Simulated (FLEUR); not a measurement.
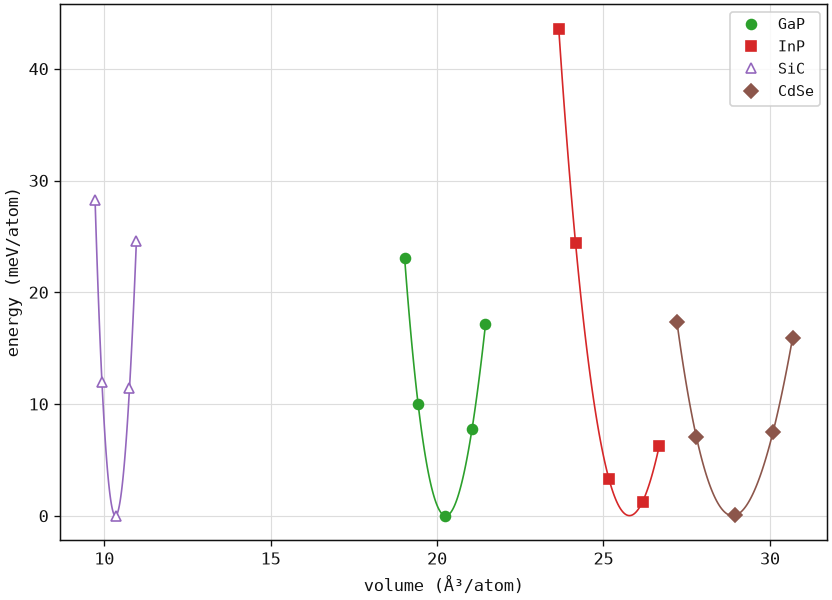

The figure shows the energy against volume, with one curve for each compound, for CdSe, GaP, InP and SiC (all in space group F-43m (No. 216)).

Computed with FLEUR MaX-R8.1 (later development tree): all-electron LAPW DFT, no spin polarisation; energies at scaled volumes of the given cell, shape and fractions fixed, counted from the fit's minimum, third-order Birch-Murnaghan fit. Level: r2SCAN.

| setting | value |
| --- | --- |
| occupations | Fermi–Dirac |
| smearing width | 0.05 eV |
| potentials | all electron |

Settings that differ: GaP: k mesh 8×8×8; InP: k mesh 8×8×8; SiC: k mesh 10×10×10; CdSe: k mesh 8×8×8.

The numbers behind the figure:

GaP:
```json
{"volume (Å³/atom)": "19.03", "energy (meV/atom)": "23.04"}
{"volume (Å³/atom)": "19.43", "energy (meV/atom)": "10.02"}
{"volume (Å³/atom)": "20.24", "energy (meV/atom)": "-0.01"}
{"volume (Å³/atom)": "21.05", "energy (meV/atom)": "7.78"}
{"volume (Å³/atom)": "21.45", "energy (meV/atom)": "17.12"}
```

InP:
```json
{"volume (Å³/atom)": "23.66", "energy (meV/atom)": "43.59"}
{"volume (Å³/atom)": "24.16", "energy (meV/atom)": "24.42"}
{"volume (Å³/atom)": "25.17", "energy (meV/atom)": "3.28"}
{"volume (Å³/atom)": "26.17", "energy (meV/atom)": "1.23"}
{"volume (Å³/atom)": "26.68", "energy (meV/atom)": "6.27"}
```

SiC:
```json
{"volume (Å³/atom)": "9.73", "energy (meV/atom)": "28.30"}
{"volume (Å³/atom)": "9.93", "energy (meV/atom)": "12.00"}
{"volume (Å³/atom)": "10.35", "energy (meV/atom)": "0.00"}
{"volume (Å³/atom)": "10.76", "energy (meV/atom)": "11.42"}
{"volume (Å³/atom)": "10.97", "energy (meV/atom)": "24.56"}
```

CdSe:
```json
{"volume (Å³/atom)": "27.21", "energy (meV/atom)": "17.37"}
{"volume (Å³/atom)": "27.78", "energy (meV/atom)": "7.09"}
{"volume (Å³/atom)": "28.94", "energy (meV/atom)": "0.08"}
{"volume (Å³/atom)": "30.10", "energy (meV/atom)": "7.52"}
{"volume (Å³/atom)": "30.68", "energy (meV/atom)": "15.92"}
```
